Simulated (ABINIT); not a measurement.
## HfN: single-point calculation

The run: single-point calculation of HfN (Fm-3m, 2 atoms in the cell). Method and program: Kohn-Sham DFT of a periodic cell, PBEsol, JTH PAW PBE v2.0, no spin polarisation (ABINIT 10.8.3).

The structure derives from an entry of the Crystallography Open Database.

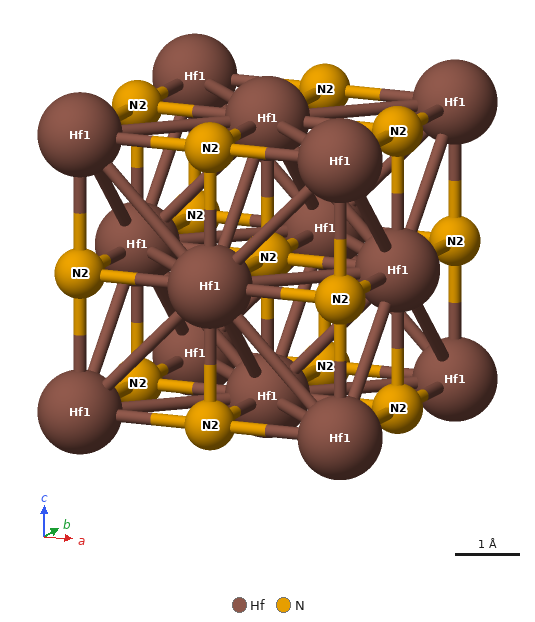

Figure 1. The structure (ball-and-stick view of the cell 4 times as large as that of the calculation, set on its symmetry axes, seen slightly off an axis; atoms are numbered from 1 in the order of the input). Near neighbours in the crystal (not all of them lie inside the picture): Hf has 12 Hf at 3.19 Å and 6 N at 2.26 Å; N has 6 Hf at 2.26 Å.

### The input
```
pp_dirpath "./"
pseudos "Hf.GGA_PBE-JTH.xml, N.GGA_PBE-JTH.xml"

acell 3*1.0
rprim
     0.0000000000     4.2632221372     4.2632221372
     4.2632221372     0.0000000000     4.2632221372
     4.2632221372     4.2632221372     0.0000000000
ntypat 2
znucl 72 7
natom 2
typat 1 2
xred
     0.0000000000     0.0000000000     0.0000000000
     0.5000000000     0.5000000000     0.5000000000

ecut 26.0
pawecutdg 48.0

kptopt 1
ngkpt 6 6 6
nshiftk 1
shiftk 0.0 0.0 0.0

ixc -116133

nband 13
occopt 3
tsmear 0.05 eV

nstep 100
tolvrs 1.0e-9

iomode 3
prtwf 0
prtden 0
prteig 0
prtebands 0
enunit 2
```

Launch command:
```bash
abinit run.abi > log 2>&1
```

### Log
```
.Version 10.8.3 of ABINIT
 Symmetries : space group Fm -3 m (#225); Bravais cF (face-center cubic)
================================================================================
 Values of the parameters that define the memory need of the present run
     intxc =       0    ionmov =       0      iscf =      17    lmnmax =      18
     lnmax =       6     mgfft =      30  mpssoang =       3    mqgrid =    3001
     natom =       2  nloc_mem =       2    nspden =       1   nspinor =       1
    nsppol =       1      nsym =      48    n1xccc =       1    ntypat =       2
    occopt =       3   xclevel =       2
       mpw =        1002          nfft =       27000          nkpt =          16
 PAW method is used; the additional fine FFT grid is defined by:
   mgfftf=        40    nfftf =     64000
================================================================================
================================================================================

--------------------------------------------------------------------------------
------------- Echo of variables that govern the present computation ------------
--------------------------------------------------------------------------------
 -outvars: echo values of preprocessed input variables --------
            acell      1.0000000000E+00  1.0000000000E+00  1.0000000000E+00 Bohr
              amu      1.78490000E+02  1.40067400E+01
             ecut      2.60000000E+01 Hartree
           enunit           2
              ixc     -116133
         kptrlatt        6    0    0      0    6    0      0    0    6
          kptrlen      3.61746394E+01
            natom           2
            nband          13
            ngfft          30      30      30
          ngfftdg          40      40      40
             nkpt          16
            nstep         100
             nsym          48
           ntypat           2
           occopt           3
        pawecutdg      4.80000000E+01 Hartree
         pawxcdev           0
           prtden           0
        prtebands           0
           prteig           0
            prtwf           0
            rprim      0.0000000000E+00  4.2632221372E+00  4.2632221372E+00
                       4.2632221372E+00  0.0000000000E+00  4.2632221372E+00
                       4.2632221372E+00  4.2632221372E+00  0.0000000000E+00
          spgroup         225
           tolvrs      1.00000000E-09
           tsmear      1.83746611E-03 Hartree
            typat      1  2
           useylm           1
           xangst      0.0000000000E+00  0.0000000000E+00  0.0000000000E+00
                       2.2559999985E+00  2.2559999985E+00  2.2559999985E+00
            xcart      0.0000000000E+00  0.0000000000E+00  0.0000000000E+00
                       4.2632221372E+00  4.2632221372E+00  4.2632221372E+00
             xred      0.0000000000E+00  0.0000000000E+00  0.0000000000E+00
                       5.0000000000E-01  5.0000000000E-01  5.0000000000E-01
            znucl       72.00000    7.00000

================================================================================

 chkinp: Checking input parameters for consistency.

================================================================================
== DATASET  1 ==================================================================

--- !DatasetInfo
iteration_state: {dtset: 1, }
dimensions: {natom: 2, nkpt: 16, mband: 13, nsppol: 1, nspinor: 1, nspden: 1, mpw: 1002, }
cutoff_energies: {ecut:  26.0, pawecutdg:  48.0, }
electrons: {nelect:   1.70000000E+01, charge:   0.00000000E+00, occopt:   3.00000000E+00, tsmear:   1.83746611E-03, }
meta: {optdriver: 0, ionmov: 0, optcell: 0, iscf: 17, paral_kgb: 0, }
...

 Real(R)+Recip(G) space primitive vectors, cartesian coordinates (Bohr,Bohr^-1):
 R(1)=  0.0000000  4.2632221  4.2632221  G(1)= -0.1172822  0.1172822  0.1172822
 R(2)=  4.2632221  0.0000000  4.2632221  G(2)=  0.1172822 -0.1172822  0.1172822
 R(3)=  4.2632221  4.2632221  0.0000000  G(3)=  0.1172822  0.1172822 -0.1172822
 Unit cell volume ucvol=  1.5496866E+02 bohr^3
 Angles (23,13,12)=  6.00000000E+01  6.00000000E+01  6.00000000E+01 degrees

 Coarse grid specifications (used for wave-functions):

 getcut: wavevector=  0.0000  0.0000  0.0000  ngfft=  30  30  30
         ecut(hartree)=     26.000   => boxcut(ratio)=   2.17019

 Fine grid specifications (used for densities):

 getcut: wavevector=  0.0000  0.0000  0.0000  ngfft=  40  40  40
         ecut(hartree)=     48.000   => boxcut(ratio)=   2.12726

--- Pseudopotential description ------------------------------------------------
- pspini: atom type   1  psp file is ./Hf.GGA_PBE-JTH.xml
 Pseudopotential format is: paw10
 basis_size (lnmax)=  6 (lmn_size= 18), orbitals=   0   0   1   1   2   2
 Spheres core radius: rc_sph= 2.41119446
 Shapefunction is SIN type: shapef(r)=[sin(pi*r/rshp)/(pi*r/rshp)]**2
 Radius for shape functions =  2.41119446
 Compensation charge density is not taken into account in XC energy/potential

- pspini: atom type   2  psp file is ./N.GGA_PBE-JTH.xml
 Pseudopotential format is: paw10
 basis_size (lnmax)=  4 (lmn_size=  8), orbitals=   0   0   1   1
 Spheres core radius: rc_sph= 1.20497474
 Shapefunction is SIN type: shapef(r)=[sin(pi*r/rshp)/(pi*r/rshp)]**2
 Radius for shape functions =  1.00243812
 Compensation charge density is not taken into account in XC energy/potential

   1.63067352E+03                                ecore*ucvol(ha*bohr**3)
--------------------------------------------------------------------------------

================================================================================

--- !BeginCycle
iteration_state: {dtset: 1, }
solver: {iscf: 17, nstep: 100, nline: 4, wfoptalg: 10, }
tolerances: {tolvrs: 1.00E-09, }
...

     iter   Etot(hartree)      deltaE(h)  residm     nres2
 ETOT  1  -58.350760775243    -5.835E+01 3.928E+00 3.694E+00
 ETOT  2  -60.258682069284    -1.908E+00 7.824E-02 1.898E+01
 ETOT  3  -60.239413324856     1.927E-02 4.077E-02 8.974E+00
 ETOT  4  -60.219982463068     1.943E-02 6.111E-03 5.201E-01
 ETOT  5  -60.221948708931    -1.966E-03 1.552E-03 1.785E-01
 ETOT  6  -60.221713001447     2.357E-04 3.935E-02 5.764E-02
 ETOT  7  -60.221604839525     1.082E-04 3.379E-03 3.023E-02
 ETOT  8  -60.221590410683     1.443E-05 8.235E-04 3.155E-03
 ETOT  9  -60.221586576807     3.834E-06 6.275E-05 5.346E-04
 ETOT 10  -60.221585341454     1.235E-06 2.211E-05 1.296E-04
 ETOT 11  -60.221585417756    -7.630E-08 9.006E-06 1.212E-04
 ETOT 12  -60.221585263624     1.541E-07 1.422E-05 1.099E-05
 ETOT 13  -60.221585264596    -9.724E-10 5.370E-06 2.845E-06
 ETOT 14  -60.221585260831     3.765E-09 9.096E-06 1.931E-07
 ETOT 15  -60.221585260951    -1.207E-10 3.460E-06 4.169E-08
 ETOT 16  -60.221585260952    -7.034E-13 5.786E-06 1.723E-08
 ETOT 17  -60.221585260937     1.536E-11 2.177E-06 4.664E-09
 ETOT 18  -60.221585260935     1.542E-12 3.671E-06 2.515E-09
 ETOT 19  -60.221585260932     3.091E-12 1.370E-06 1.886E-10

 At SCF step   19       nres2   =  1.89E-10 < tolvrs=  1.00E-09 =>converged.

 Cartesian components of stress tensor (hartree/bohr^3)
  sigma(1 1)=  1.17005674E-04  sigma(3 2)=  0.00000000E+00
  sigma(2 2)=  1.17005674E-04  sigma(3 1)=  0.00000000E+00
  sigma(3 3)=  1.17005674E-04  sigma(2 1)=  0.00000000E+00

--- !ResultsGS
iteration_state: {dtset: 1, }
comment   : Summary of ground state results
lattice_vectors:
- [  0.0000000,   4.2632221,   4.2632221, ]
- [  4.2632221,   0.0000000,   4.2632221, ]
- [  4.2632221,   4.2632221,   0.0000000, ]
lattice_lengths: [   6.02911,    6.02911,    6.02911, ]
lattice_angles: [ 60.000,  60.000,  60.000, ] # degrees, (23, 13, 12)
lattice_volume:   1.5496866E+02
convergence: {deltae:  3.091E-12, res2:  1.886E-10, residm:  1.370E-06, diffor: null, }
etotal    :  -6.02215853E+01
entropy   :   0.00000000E+00
fermie    :   8.90550397E-02
cartesian_stress_tensor: # hartree/bohr^3
- [  1.17005674E-04,   0.00000000E+00,   0.00000000E+00, ]
- [  0.00000000E+00,   1.17005674E-04,   0.00000000E+00, ]
- [  0.00000000E+00,   0.00000000E+00,   1.17005674E-04, ]
pressure_GPa:  -3.4424E+00
xred      :
- [  0.0000E+00,   0.0000E+00,   0.0000E+00, Hf]
- [  5.0000E-01,   5.0000E-01,   5.0000E-01,  N]
cartesian_forces: # hartree/bohr
- [ -0.00000000E+00,  -0.00000000E+00,  -0.00000000E+00, ]
- [ -0.00000000E+00,  -0.00000000E+00,  -0.00000000E+00, ]
force_length_stats: {min:   0.00000000E+00, max:   0.00000000E+00, mean:   0.00000000E+00, }
...

 Integrated electronic density in atomic spheres:
 ------------------------------------------------
 Atom  Sphere_radius  Integrated_density
    1        2.41119          9.69041093
    2        1.20497          2.56038374

================================================================================

 ----iterations are completed or convergence reached----

 Mean square residual over all n,k,spin=   86.238E-10; max=  13.703E-07
 reduced coordinates (array xred) for    2 atoms
       0.000000000000      0.000000000000      0.000000000000
       0.500000000000      0.500000000000      0.500000000000
 rms dE/dt=  0.0000E+00; max dE/dt=  0.0000E+00; dE/dt below (all hartree)
    1       0.000000000000      0.000000000000      0.000000000000
    2       0.000000000000      0.000000000000      0.000000000000

 cartesian coordinates (angstrom) at end:
    1      0.00000000000000     0.00000000000000     0.00000000000000
    2      2.25599999849293     2.25599999849293     2.25599999849293

 cartesian forces (hartree/bohr) at end:
    1     -0.00000000000000    -0.00000000000000    -0.00000000000000
    2     -0.00000000000000    -0.00000000000000    -0.00000000000000
 frms,max,avg= 0.0000000E+00 0.0000000E+00   0.000E+00  0.000E+00  0.000E+00 h/b

 cartesian forces (eV/Angstrom) at end:
    1     -0.00000000000000    -0.00000000000000    -0.00000000000000
    2     -0.00000000000000    -0.00000000000000    -0.00000000000000
 frms,max,avg= 0.0000000E+00 0.0000000E+00   0.000E+00  0.000E+00  0.000E+00 e/A
 length scales=  1.000000000000  1.000000000000  1.000000000000 bohr
              =  0.529177210544  0.529177210544  0.529177210544 angstroms
 Fermi (or HOMO) energy (hartree) =   0.08906   Average Vxc (hartree)=  -0.47988
 Eigenvalues (hartree) for nkpt=  16  k points:
 kpt#   1, nband= 13, wtk=  0.00463, kpt=  0.0000  0.0000  0.0000 (reduced coord)
  -2.21923   -1.05737   -1.05737   -1.05737   -0.55750   -0.02559   -0.02559   -0.02559
   0.06954    0.06954    0.06954    0.15143    0.15518
      occupation numbers for kpt#   1
   2.00000    2.00000    2.00000    2.00000    2.00000    2.00000    2.00000    2.00000
   1.99995    1.99995    1.99995    0.00000    0.00000
 prteigrs : prtvol=0 or 1, do not print more k-points.

 Fermi (or HOMO) energy (eV) =   2.42331   Average Vxc (eV)= -13.05821
 Eigenvalues (   eV  ) for nkpt=  16  k points:
 kpt#   1, nband= 13, wtk=  0.00463, kpt=  0.0000  0.0000  0.0000 (reduced coord)
 -60.38842  -28.77261  -28.77261  -28.77261  -15.17025   -0.69636   -0.69636   -0.69636
   1.89240    1.89240    1.89240    4.12073    4.22254
 prteigrs : prtvol=0 or 1, do not print more k-points.

--- !EnergyTerms
iteration_state     : {dtset: 1, }
comment             : Components of total free energy in Hartree
kinetic             :  1.13708415029721E+01
hartree             :  6.02666151538199E+00
xc                  : -1.17106754302213E+01
Ewald energy        : -5.31059376899904E+01
psp_core            :  1.05226017877148E+01
local_psp           : -4.35835523690981E+00
PAW spherical_terms : -1.89666411077805E+01
internal            : -6.02215046588332E+01
'-kT*entropy'       : -8.23925872845900E-05
total_energy        : -6.02215870514205E+01
total_energy_eV     : -1.63871286560217E+03
...

--- !EnergyTermsDC
iteration_state     : {dtset: 1, }
comment             : '"Double-counting" decomposition of free energy'
band_energy         : -1.25855018888217E+01
Ewald energy        : -5.31059376899904E+01
psp_core            :  1.05226017877148E+01
xc_dc               : -1.05008106129530E+01
PAW spherical_terms :  5.44814553570549E+00
internal            : -6.02215028683448E+01
'-kT*entropy'       : -8.23925872845900E-05
total_energy_dc     : -6.02215852609321E+01
total_energy_dc_eV  : -1.63871281688050E+03
...

--- !EnergyTermsWithPAWCore
iteration_state     : {dtset: 1, }
comment             : 'Components of total free energy, including PAW core contributions'
Total energy        : -1.51286915867661E+04
Total energy DC     : -1.51286915849756E+04
Total energy (eV)   : -4.11672670163815E+05
Total energy DC (eV): -4.11672670115094E+05
...

 Cartesian components of stress tensor (hartree/bohr^3)
  sigma(1 1)=  1.17005674E-04  sigma(3 2)=  0.00000000E+00
  sigma(2 2)=  1.17005674E-04  sigma(3 1)=  0.00000000E+00
  sigma(3 3)=  1.17005674E-04  sigma(2 1)=  0.00000000E+00

-Cartesian components of stress tensor (GPa)         [Pressure= -3.4424E+00 GPa]
- sigma(1 1)=  3.44242578E+00  sigma(3 2)=  0.00000000E+00
- sigma(2 2)=  3.44242578E+00  sigma(3 1)=  0.00000000E+00
- sigma(3 3)=  3.44242578E+00  sigma(2 1)=  0.00000000E+00

== END DATASET(S) ==============================================================
================================================================================

 -outvars: echo values of variables after computation  --------
            acell      1.0000000000E+00  1.0000000000E+00  1.0000000000E+00 Bohr
           etotal     -6.0221585261E+01
            fcart     -0.0000000000E+00 -0.0000000000E+00 -0.0000000000E+00
                      -0.0000000000E+00 -0.0000000000E+00 -0.0000000000E+00
            rprim      0.0000000000E+00  4.2632221372E+00  4.2632221372E+00
                       4.2632221372E+00  0.0000000000E+00  4.2632221372E+00
                       4.2632221372E+00  4.2632221372E+00  0.0000000000E+00
           strten      1.1700567396E-04  1.1700567396E-04  1.1700567396E-04
                       0.0000000000E+00  0.0000000000E+00  0.0000000000E+00
           xangst      0.0000000000E+00  0.0000000000E+00  0.0000000000E+00
                       2.2559999985E+00  2.2559999985E+00  2.2559999985E+00
             xred      0.0000000000E+00  0.0000000000E+00  0.0000000000E+00
                       5.0000000000E-01  5.0000000000E-01  5.0000000000E-01
 Calculation completed.
```

### Results in brief

| quantity | value |
| --- | --- |
| outcome | converged |
| space group (tolerance 0.01 Å) | Fm-3m (225) |
| electrons treated | 17 |
| free energy | −1638.7128 eV |
| Fermi energy | 2.423 eV |
| gap on the k-point mesh | none (metallic) |
| pressure | −3.44 GPa |
| largest force (length of the vector) | under 0.001 eV/Å |
| hardware | 1 thread of Arm Neoverse V1, 24 GiB of memory available, shared host |
| wall time | 21 s |
| peak memory | 0.11 GiB |

Spin–orbit coupling is left out, which matters for Hf. The cell holds an odd number of electrons but the run has no spin polarisation.
